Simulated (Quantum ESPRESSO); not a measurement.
**Electronic-structure run of SnS2 (part 2 of 2)**

Continued. System: SnS2 (P-3m1, 3 atoms in the cell). Method: Kohn-Sham DFT of a periodic cell, PBE, PseudoDojo 0.4.1 SR PBE standard, no spin polarisation (Quantum ESPRESSO 7.5); cutoff 979.61 eV, 8×8×5 k-mesh, fermi-dirac of 0.05 eV. The structure derives from an entry of the Crystallography Open Database.

Geometry of the input (Å; fractional positions):
```
3.6390  0.0000  0.0000
-1.8195  3.1515  0.0000
0.0000  0.0000  5.8680
Sn 0.0000  0.0000  0.0000
S  0.6667  0.3333  0.7500
S  0.3333  0.6667  0.2500
```

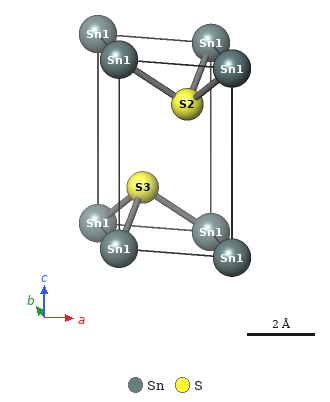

**Figure 1.** The input geometry (ball-and-stick view of the cell of the calculation, seen slightly off an axis; atoms are numbered from 1 in the order of the input).

Output, continued:
```
     total energy              =    -201.83752657 Ry
     estimated scf accuracy    <       0.00000004 Ry

     iteration #  9     ecut=    72.00 Ry     beta= 0.50
     Davidson diagonalization with overlap
     ethr =  1.51E-10,  avg # of iterations =  2.0

     total energy              =    -201.83752657 Ry
     estimated scf accuracy    <          1.5E-09 Ry

     iteration # 10     ecut=    72.00 Ry     beta= 0.50
     Davidson diagonalization with overlap
     ethr =  5.89E-12,  avg # of iterations =  2.8

     End of self-consistent calculation

          k = 0.0000 0.0000 0.0000 (  4685 PWs)   bands (ev):

   -14.1954 -14.1954 -14.1504 -14.1229 -14.1229  -7.0869  -4.9947   1.1250
     6.1496   6.1496   6.4138   6.4138   6.8073   8.7603  10.4632  12.2323
    12.2323  15.6964  16.2699  16.2699

          k = 0.0000 0.0000 0.1443 (  4698 PWs)   bands (ev):

   -14.1954 -14.1954 -14.1504 -14.1229 -14.1229  -7.0330  -5.1216   1.4398
     6.0796   6.1113   6.1113   6.4694   6.4694   9.2775  10.4933  12.1372
    12.1372  15.7236  16.0409  16.0409

          k = 0.0000 0.0000 0.2886 (  4698 PWs)   bands (ev):

   -14.1954 -14.1954 -14.1502 -14.1229 -14.1229  -6.9324  -5.3328   2.0822
     5.0491   6.0673   6.0673   6.5420   6.5420   9.8360  10.5356  11.9923
    11.9923  15.5951  15.7558  15.7558

          k = 0.0000 0.1679 0.0000 (  4684 PWs)   bands (ev):

   -14.2049 -14.1854 -14.1432 -14.1298 -14.1228  -6.9103  -4.8725   1.1722
     4.8399   5.6115   5.7893   6.6325   6.7943   9.5419  11.1567  12.0092
    12.5407  15.1334  15.9483  16.4528

          k = 0.0000 0.1679 0.1443 (  4683 PWs)   bands (ev):

   -14.2049 -14.1854 -14.1432 -14.1298 -14.1228  -6.8568  -4.9940   1.4260
     4.9204   5.6888   5.7497   6.3086   6.5246   9.6008  11.2494  12.1834
    12.6235  15.0670  15.5928  16.1176

          k = 0.0000 0.1679 0.2886 (  4693 PWs)   bands (ev):

   -14.2049 -14.1854 -14.1430 -14.1298 -14.1228  -6.7572  -5.1974   1.9325
     5.0662   5.1703   5.7196   6.0035   6.4986   9.7464  11.3202  12.4615
    12.4914  14.6823  15.5761  16.0152

          k = 0.0000 0.3358 0.0000 (  4682 PWs)   bands (ev):

   -14.2322 -14.1662 -14.1471 -14.1206 -14.1174  -6.4021  -4.5826   1.0630
     3.3018   4.6014   4.9117   6.6090   6.6388   9.4112  11.5072  12.9652
    13.1158  13.9780  15.5724  17.0128

          k = 0.0000 0.3358 0.1443 (  4700 PWs)   bands (ev):

   -14.2322 -14.1662 -14.1472 -14.1205 -14.1174  -6.3502  -4.6835   1.0717
     3.6580   4.6259   4.9841   6.1871   6.5018   9.0602  11.7579  13.2215
    13.6236  14.2175  15.5319  16.3637

          k = 0.0000 0.3358 0.2886 (  4691 PWs)   bands (ev):

   -14.2323 -14.1662 -14.1472 -14.1204 -14.1174  -6.2552  -4.8578   1.2501
     3.6970   5.0232   5.0606   5.5469   6.3764   9.0155  11.9862  13.2990
    13.3663  14.2235  15.7554  16.4990

          k = 0.0000 0.5037 0.0000 (  4696 PWs)   bands (ev):

   -14.2623 -14.1598 -14.1580 -14.1008 -14.0998  -5.6664  -4.3814   0.3405
     2.6462   3.9702   4.4023   6.1296   6.5390   8.7391  11.4357  12.9535
    12.9820  14.2014  16.5923  17.4209

          k = 0.0000 0.5037 0.1443 (  4684 PWs)   bands (ev):

   -14.2624 -14.1598 -14.1580 -14.1008 -14.0998  -5.6216  -4.4374   0.2205
     2.7477   4.2831   4.4638   5.9652   6.4023   8.4338  11.5368  13.2865
    13.3724  14.1907  16.2400  17.1892

          k = 0.0000 0.5037 0.2886 (  4693 PWs)   bands (ev):

   -14.2625 -14.1599 -14.1580 -14.1008 -14.0996  -5.5406  -4.5454   0.2152
     2.5055   4.5534   4.9346   5.7853   6.2247   8.3715  11.7503  12.9860
    13.5526  13.6536  16.9911  17.6189

          k = 0.0000-0.6717 0.0000 (  4694 PWs)   bands (ev):

   -14.2751 -14.1646 -14.1572 -14.0912 -14.0912  -5.1430  -4.4695  -0.0932
     2.3821   4.0339   4.2191   5.7454   6.4891   8.5106  11.2874  12.7179
    12.9205  14.4240  17.2255  17.8447

          k = 0.0000-0.6717 0.1443 (  4674 PWs)   bands (ev):

   -14.2752 -14.1647 -14.1573 -14.0912 -14.0911  -5.1108  -4.4908  -0.1548
     2.2078   4.2706   4.2949   5.9884   6.3688   8.3142  11.3395  12.9981
    13.1821  13.6070  17.0100  18.3634

          k = 0.0000-0.6717 0.2886 (  4686 PWs)   bands (ev):

   -14.2754 -14.1648 -14.1573 -14.0912 -14.0910  -5.0516  -4.5326  -0.2453
     1.9641   4.3646   4.8410   6.0978   6.1699   8.2496  11.4994  12.4753
    13.1893  13.6585  17.2782  18.7113

          k = 0.1454 0.2519 0.0000 (  4695 PWs)   bands (ev):

   -14.2191 -14.1765 -14.1390 -14.1323 -14.1174  -6.5668  -4.6643   1.1535
     3.9222   4.1851   5.9135   6.0166   6.7717   9.7810  12.0305  12.0662
    13.0463  14.3849  14.9871  16.9986

          k = 0.1454 0.2519 0.1443 (  4686 PWs)   bands (ev):

   -14.2192 -14.1765 -14.1391 -14.1323 -14.1174  -6.5148  -4.7734   1.3092
     3.9780   4.2999   5.6643   6.0200   6.6130   9.7177  11.9786  12.3059
    13.1601  14.1924  15.4227  16.2192

          k = 0.1454 0.2519 0.2886 (  4683 PWs)   bands (ev):

   -14.2193 -14.1765 -14.1391 -14.1322 -14.1173  -6.4178  -4.9584   1.5667
     4.0807   4.5751   5.3394   5.9051   6.2684   9.6651  11.8925  12.8358
    13.2030  14.0655  15.4475  16.4039

          k = 0.1454 0.4198 0.0000 (  4684 PWs)   bands (ev):

   -14.2424 -14.1694 -14.1495 -14.1216 -14.0991  -5.9330  -4.4032   0.6692
     2.9824   3.6385   4.8601   5.8324   6.5078   9.3089  12.2843  12.8506
    13.5209  13.8005  15.0208  17.4132

          k = 0.1454 0.4198 0.1443 (  4690 PWs)   bands (ev):

   -14.2424 -14.1694 -14.1496 -14.1215 -14.0991  -5.8851  -4.4802   0.6196
     3.1913   3.6716   5.0317   5.4673   6.5449   9.1578  12.3125  12.7823
    13.9135  14.1895  14.9644  16.9935

          k = 0.1454 0.4198 0.2886 (  4681 PWs)   bands (ev):

   -14.2426 -14.1694 -14.1496 -14.1215 -14.0990  -5.7971  -4.6183   0.6683
     3.0190   3.9790   4.9965   5.6219   6.3139   9.1783  12.3802  12.8116
    13.5132  14.2042  15.5806  16.5797

          k = 0.1454 0.5877 0.0000 (  4668 PWs)   bands (ev):

   -14.2607 -14.1681 -14.1568 -14.1033 -14.0912  -5.2117  -4.3851  -0.0461
     2.5749   3.7661   4.1443   5.7146   6.0244   8.8805  12.1578  12.6980
    13.4022  14.3429  16.4424  17.5286

          k = 0.1454 0.5877 0.1443 (  4690 PWs)   bands (ev):

   -14.2608 -14.1681 -14.1569 -14.1033 -14.0911  -5.1768  -4.4135  -0.1121
     2.5170   3.6197   4.5150   5.5472   6.2527   8.8079  12.0867  12.9472
    13.4825  13.9581  16.5646  17.3852

          k = 0.1454 0.5877 0.2886 (  4695 PWs)   bands (ev):

   -14.2610 -14.1681 -14.1569 -14.1033 -14.0911  -5.1127  -4.4726  -0.1422
     2.2505   3.6686   4.5919   5.9228   6.3668   8.8203  12.1238  12.7459
    13.1848  13.8301  16.3637  17.7426

          k = 0.2908 0.5037 0.0000 (  4673 PWs)   bands (ev):

   -14.2404 -14.1848 -14.1432 -14.1213 -14.0912  -5.2684  -4.3131   0.0119
     2.8135   3.3487   4.4382   5.0376   6.0620   9.0922  13.2837  13.5016
    13.8417  14.1204  14.6599  17.1034

          k = 0.2908 0.5037 0.1443 (  4673 PWs)   bands (ev):

   -14.2405 -14.1848 -14.1433 -14.1212 -14.0912  -5.2316  -4.3531   0.0197
     2.6361   3.3884   4.2543   5.2705   6.3181   9.3111  12.4924  13.3878
    14.0226  14.3122  14.7701  17.0666

          k = 0.2908 0.5037 0.2886 (  4689 PWs)   bands (ev):

   -14.2407 -14.1849 -14.1433 -14.1212 -14.0911  -5.1634  -4.4268   0.0323
     2.5003   3.2385   4.0493   5.9176   6.4683   9.6082  12.0480  12.8836
    13.6795  14.7308  15.3482  16.5338

          k = 0.2908 0.6717 0.0000 (  4666 PWs)   bands (ev):

   -14.2357 -14.1954 -14.1397 -14.1143 -14.0956  -4.7774  -4.4446  -0.3533
     2.9314   3.2809   3.8708   5.2587   5.5844   8.8840  13.5258  13.5783
    14.0523  14.4274  15.8364  16.5232

          k = 0.2908 0.6717 0.1443 (  4677 PWs)   bands (ev):

   -14.2358 -14.1954 -14.1397 -14.1143 -14.0955  -4.7576  -4.4520  -0.3381
     2.7437   3.0756   3.7902   5.5548   5.9669   9.1640  12.8192  13.3610
    14.1174  14.2098  16.1109  16.7236

          k = 0.2908 0.6717 0.2886 (  4674 PWs)   bands (ev):

   -14.2359 -14.1955 -14.1398 -14.1143 -14.0954  -4.7218  -4.4678  -0.3129
     2.4942   2.8610   3.5894   6.1815   6.4320   9.6168  12.2377  12.4538
    13.7991  14.8110  15.8551  16.9370

          k = 0.0000 0.1679-0.1443 (  4683 PWs)   bands (ev):

   -14.2049 -14.1854 -14.1431 -14.1298 -14.1228  -6.8571  -4.9941   1.4520
     4.8056   5.5936   5.6529   6.4843   6.6750   9.7714  11.1678  12.1497
    12.3633  14.7846  15.8322  16.5377

          k = 0.0000 0.1679-0.2886 (  4693 PWs)   bands (ev):

   -14.2049 -14.1854 -14.1430 -14.1298 -14.1228  -6.7574  -5.1974   1.9593
     4.7361   5.4942   5.6528   5.9667   6.5995   9.8721  11.2737  12.3381
    12.4152  14.6099  15.5141  16.2074

          k = 0.0000 0.3358-0.1443 (  4700 PWs)   bands (ev):

   -14.2322 -14.1662 -14.1471 -14.1206 -14.1174  -6.3520  -4.6853   1.2576
     3.1725   4.6028   4.9319   6.5711   6.6078   9.5510  11.5301  12.8032
    12.8962  13.7382  15.8784  16.9898

          k = 0.0000 0.3358-0.2886 (  4691 PWs)   bands (ev):

   -14.2323 -14.1662 -14.1472 -14.1204 -14.1174  -6.2564  -4.8586   1.3765
     3.3552   4.8962   5.0222   5.9065   6.4467   9.3292  11.8215  12.9042
    13.0902  13.9464  15.8905  16.8471

          k = 0.0000 0.5037-0.1443 (  4684 PWs)   bands (ev):

   -14.2623 -14.1598 -14.1580 -14.1008 -14.0998  -5.6238  -4.4438   0.4073
     2.3776   4.1452   4.4420   6.3954   6.4523   8.7394  11.4503  12.8376
    13.1215  13.4247  16.9078  18.3330

          k = 0.0000 0.5037-0.2886 (  4693 PWs)   bands (ev):

   -14.2625 -14.1599 -14.1580 -14.1008 -14.0996  -5.5420  -4.5491   0.3255
     2.3121   4.5374   4.7035   6.1335   6.2570   8.6592  11.5287  12.5726
    13.4402  13.5321  17.3991  18.1181

          k =-0.1454 0.4198-0.1443 (  4690 PWs)   bands (ev):

   -14.2424 -14.1694 -14.1495 -14.1216 -14.0991  -5.8864  -4.4829   0.7513
     2.7483   3.9761   4.6341   5.9143   6.5620   9.4620  11.9733  13.0062
    13.1612  13.7056  15.4615  17.1817

          k =-0.1454 0.4198-0.2886 (  4681 PWs)   bands (ev):

   -14.2426 -14.1694 -14.1496 -14.1215 -14.0990  -5.7980  -4.6197   0.7490
     2.7897   4.1650   4.7006   5.9270   6.2927   9.4233  11.9449  13.0148
    13.3347  13.7450  16.2174  16.4217

          k =-0.1454 0.5877-0.1443 (  4690 PWs)   bands (ev):

   -14.2608 -14.1681 -14.1569 -14.1033 -14.0911  -5.1771  -4.4183  -0.0380
     2.3217   3.8250   4.2161   5.8433   6.2175   8.9409  12.0231  12.9191
    13.2850  13.6134  16.6993  18.0702

          k =-0.1454 0.5877-0.2886 (  4695 PWs)   bands (ev):

   -14.2610 -14.1681 -14.1569 -14.1033 -14.0911  -5.1127  -4.4758  -0.0965
     2.1480   3.7479   4.4724   5.9995   6.4036   8.9706  11.8407  12.7916
    13.1846  13.6400  16.7853  17.5659

     the Fermi energy is     7.5338 ev

!    total energy              =    -201.83752657 Ry
     estimated scf accuracy    <          4.2E-11 Ry
     smearing contrib. (-TS)   =      -0.00000000 Ry
     internal energy E=F+TS    =    -201.83752657 Ry

     The total energy is F=E-TS. E is the sum of the following terms:
     one-electron contribution =     -83.86595278 Ry
     hartree contribution      =      56.51380021 Ry
     xc contribution           =     -56.91268661 Ry
     ewald contribution        =    -117.57268739 Ry

     convergence has been achieved in  10 iterations

     Forces acting on atoms (cartesian axes, Ry/au):

     atom    1 type  1   force =     0.00000000    0.00000000    0.00000000
     atom    2 type  2   force =     0.00000000    0.00000000   -0.01114833
     atom    3 type  2   force =     0.00000000    0.00000000    0.01114833

     Total force =     0.015766     Total SCF correction =     0.000004

     Computing stress (Cartesian axis) and pressure

          total   stress  (Ry/bohr**3)                   (kbar)     P=       45.51
   0.00031904   0.00000000   0.00000000           46.93        0.00        0.00
   0.00000000   0.00031904   0.00000000            0.00       46.93        0.00
   0.00000000   0.00000000   0.00029010            0.00        0.00       42.67

=------------------------------------------------------------------------------=
   JOB DONE.
=------------------------------------------------------------------------------=
```

Results in brief:

```csv
quantity,value
outcome,converged
space group (tolerance 0.01 Å),P-3m1 (164)
electrons treated,26
free energy,−2746.1394 eV
Fermi energy of the self-consistent step,7.534 eV
gap on the k-point mesh,1.44 eV
gap on the band path,1.41 eV
pressure,4.55 GPa
largest force (length of the vector),0.287 eV/Å
hardware,"1 thread of AMD EPYC 7571, 128 GiB of memory available, shared host"
wall time,4.9 min
peak memory,0.13 GiB
```
